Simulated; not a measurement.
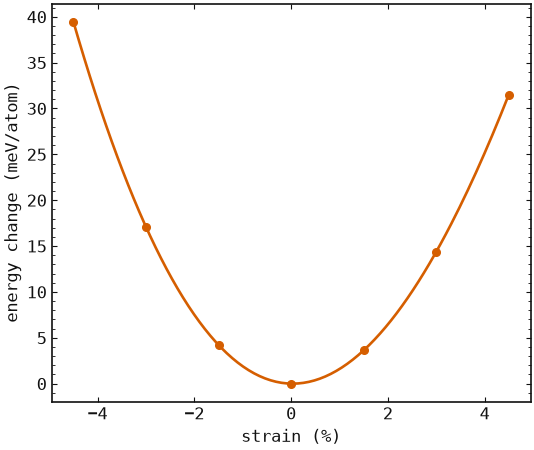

The plot gives the computed energy change against strain.

Method: energy, stress and cell of a relaxed crystal along a series of strains, atoms and what the cell freedom names relaxed within the symmetry; stress is positive in compression; plane waves with PAW datasets, Γ-centred k mesh; energies extrapolated to zero smearing. Level: PBE, no spin polarisation.

**For which of these solids was it computed?**
A. Ti, P6_3/mmc (No. 194), 17.4 Å³/atom, strain kind clamped c
B. GaP, F-43m (No. 216), 20.9 Å³/atom, strain kind biaxial ab
C. ZrS₂, P-3m1 (No. 164), 26.5 Å³/atom, strain kind clamped c

B, GaP: energy change from 0.00 meV/atom to 39.47 meV/atom. The others give: ZrS₂, energy change from 0.00 meV/atom to 0.23 meV/atom; Ti, energy change from 0.00 meV/atom to 9.66 meV/atom.

For ZrS₂, limits of the calculation: weakly bound, no dispersion correction.

Cost: 21 timed runs behind this (inputs of 2 to 4 atoms) needed 2.9 to 45 s of wall time each (median 9.7 s), on one thread of Intel Xeon 6975P-C (Granite Rapids) or Intel Xeon Platinum 8488C (Sapphire Rapids). The hosts were shared with other jobs. The program was a development build.
